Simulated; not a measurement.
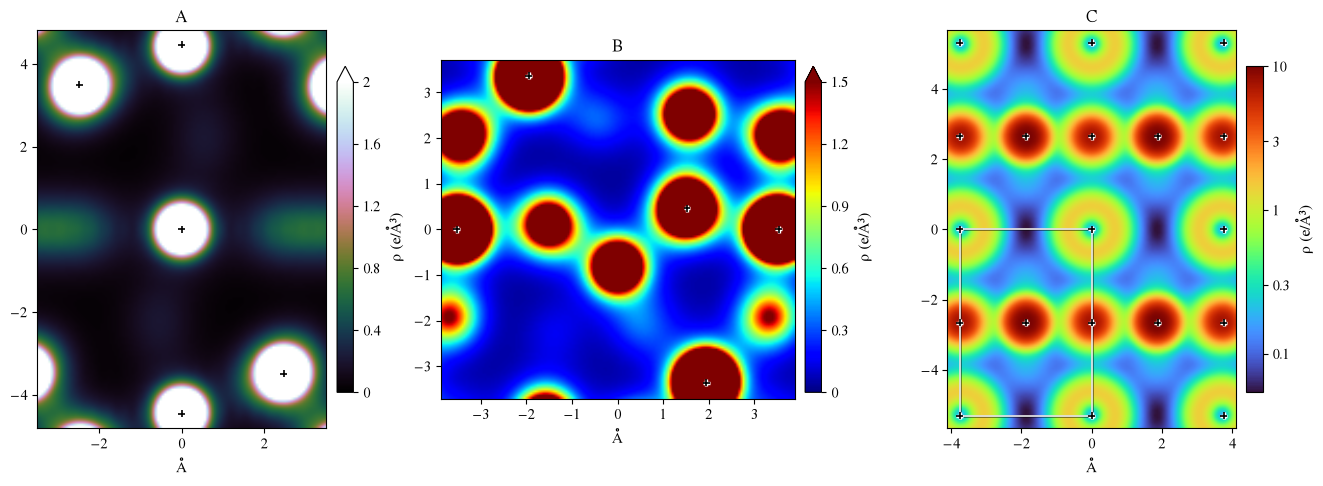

The valence charge density (pseudo) of 3 systems, each on a plane through atoms (crosses mark nuclei in the plane).

Theory: DFT r2SCAN, scalar-relativistic, plane waves, PAW.

System 1: ZnSe$_{2}$, the (101) plane of the conventional cell. Space group Pa-3; a cell that goes back to a database of computed crystals (as listed there, or changed since), not necessarily the ambient phase.

System 2: BaTiO$_{3}$, the (101) plane of the conventional cell. Space group Pm-3m; a cell that goes back to a database of computed crystals (as listed there, or changed since), not necessarily the ambient phase; computed pressure about 50 GPa in this cell; computed without spin polarisation.

```xyz
5
Lattice="3.7565 0.0000 0.0000 0.0000 3.7565 0.0000 0.0000 0.0000 3.7565" Properties=species:S:1:pos:R:3 pbc="T T T"
Ba    1.8782    1.8782    1.8782
Ti    0.0000    0.0000    0.0000
O     1.8782    0.0000    0.0000
O     0.0000    1.8782    0.0000
O     0.0000    0.0000    1.8782
```

System 3: SnO$_{2}$, the (111) plane of the conventional cell. Space group Pbcn; a cell that goes back to a database of computed crystals (as listed there, or changed since), not necessarily the ambient phase.

```xyz
12
Lattice="4.7323 0.0000 0.0000 0.0000 5.7434 0.0000 0.0000 0.0000 5.2381" Properties=species:S:1:pos:R:3 pbc="T T T"
Sn    2.3661    3.8204    3.9286
Sn    0.0000    4.7946    1.3095
Sn    2.3661    1.9229    1.3095
Sn    0.0000    0.9487    3.9286
O     3.4536    3.4898    0.4132
O     1.0875    5.1253    4.8249
O     3.6448    5.1253    3.0322
O     1.2787    3.4898    2.2059
O     3.4536    2.2536    3.0322
O     1.0875    0.6181    2.2059
O     3.6448    0.6181    0.4132
O     1.2787    2.2536    4.8249
```

**Match each panel to its system.**

Panel A is system 1, ZnSe$_{2}$: the plane holds Zn and Se. Zn–Se (2.65 Å): the density is about 0.34 e/Å³ at the midpoint, with its minimum of 0.3 e/Å³ about 1.2 Å from Zn. Panel B is system 3, SnO$_{2}$: the plane holds Sn and O. Sn–O (2.06 Å): ρ is about 0.65 e/Å³ halfway. Panel C is system 2, BaTiO$_{3}$: the plane holds Ba, Ti and O. Ti–O (1.88 Å): the density is about 0.85 e/Å³ at the midpoint.

Time and hardware: 3 timed runs behind this (inputs of 5 to 12 atoms) took 23 s to 2.9 min of wall time each, on 1 to 2 threads of AMD EPYC 7R32 (Zen 2) or Intel Xeon Platinum 8259CL (Skylake/Cascade Lake). Launch command of the longest: `dft run input.yaml --threads 2 --pin off --max-ram 5120MiB --backend cpu --events-out ev --progress --plain --runs-dir out`. The hosts were shared with other jobs. The program was a development build.
